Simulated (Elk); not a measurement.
Consider this structure.

```
CELL_PARAMETERS angstrom
4.25604 0.00000 0.00000
-2.12802 3.68584 0.00000
0.00000 0.00000 9.96293
ATOMIC_POSITIONS crystal
Pb 0.00000 0.00000 0.00000
S 0.33333 0.66667 0.16667
Pb 0.66667 0.33333 0.33333
S 0.00000 0.00000 0.50000
Pb 0.33333 0.66667 0.66667
S 0.66667 0.33333 0.83333
```

Give a crystallographic description of this input.

Answer. The structure is one of PbS. The structure has R-3m (No. 166) symmetry and a rhombohedral (trigonal R) lattice. With Z = 3, the cell contains 3 Pb, 3 S. About every Pb there are six S in an octahedral arrangement at 2.97 Å. About every S there are six Pb in an octahedral arrangement at 2.97 Å. The bonds build a three-dimensional framework.

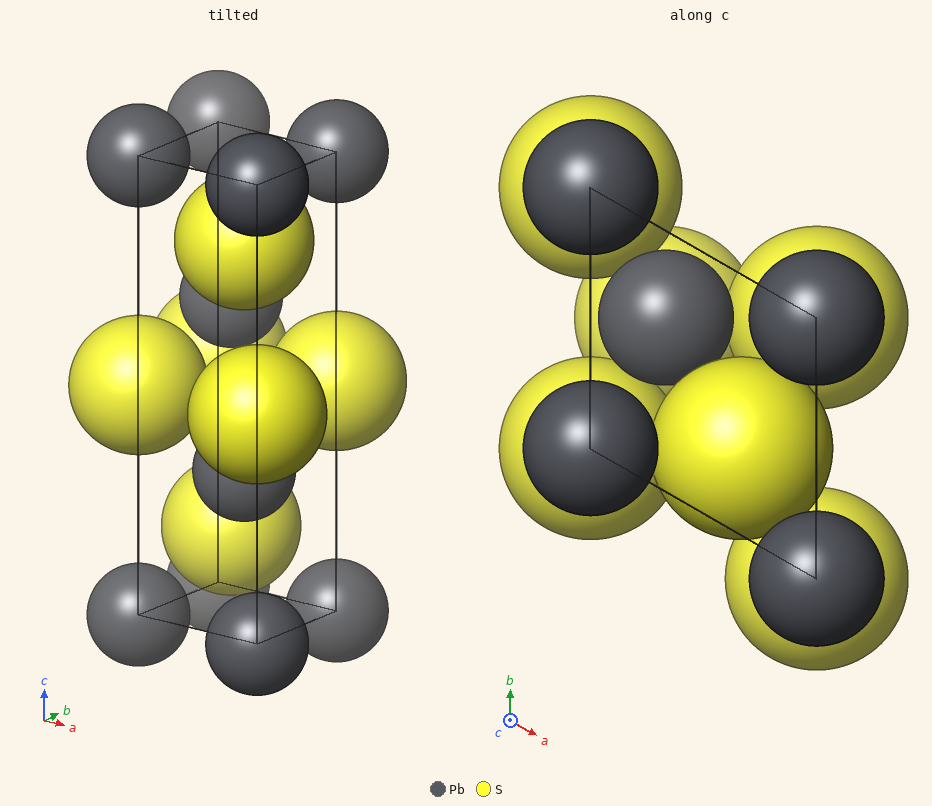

View slightly off an axis and along the c axis, drawn as a space-filling model. The wireframe shows the conventional unit cell. Colours: lead dark grey, sulfur yellow.

Source of the structure: a structure as deposited in the Crystallography Open Database. The cell was then strained or its atoms displaced on purpose. It was the input of a calculation with Elk.

Time and hardware: the Elk run behind this (2 atoms in its input) took 65 s of wall time on one thread of Arm Neoverse N1. Launch command: `OMP_NUM_THREADS=1 elk`. The host was shared with other jobs.
